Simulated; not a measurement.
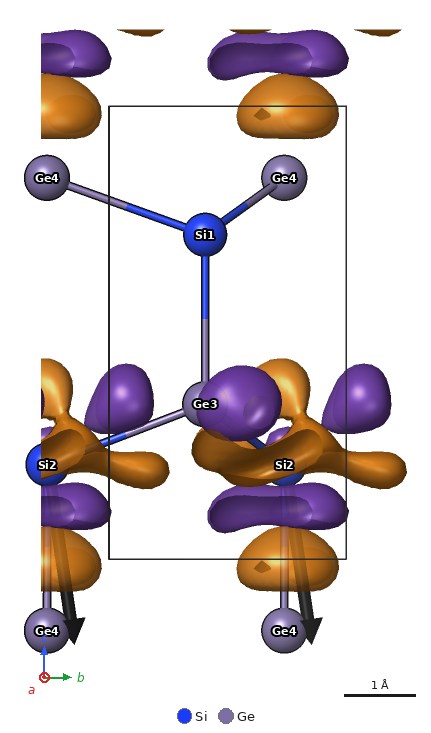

Figure 1: SiGe. Si2 was moved by 0.05 Å roughly along [0 0 −1] in the axes of the cell drawn (arrow, not to scale). Change of the density less the rigid motion of the neutral atom's own density: orange surfaces at +0.003 and purple ones at −0.003 e/Å³, in the cell of the calculation (origin moved) seen along the a axis.

Space group P6_3mc. The cell comes from a database of computed structures, not from a measurement.

Method: DFT r2SCAN, scalar-relativistic, plane waves, PAW.

The plotted fields are those of the smooth pseudo-waves, so they aren't physical inside the PAW spheres.

```
Si Ge
1.0
     3.90445    0.00000    0.00000
    -1.95223    3.38135    0.00000
     0.00000    0.00000    6.45078
Si Ge
2 2
Cartesian
  1.9522 1.1271 5.6419
  0.0005 2.2616 2.3671
  1.9522 1.1271 3.2279
  0.0000 2.2542 0.0025
```

### How do the electrons respond beyond following the atom?

About 0.04 e is rearranged in the cell. Outside the cores the largest gain, 0.014 e/Å³, lies 1.0 Å from a germanium nucleus and 1.4 Å from a silicon one, and the largest loss, 0.009 e/Å³, lies 1.1 Å from a germanium nucleus and 1.4 Å from a silicon one.

### How much does the computed force on the atom change?

The force on it changes by 0.75 eV/Å along the move, against it: a stiffness of about 15 eV/Å² for this sublattice shift.

Run times: 110 s (moved atom) and 45 s (base cell), on 2 threads of Intel(R) Xeon(R) Platinum 8259CL CPU @ 2.50GHz (Skylake/Cascade Lake), on a shared host.
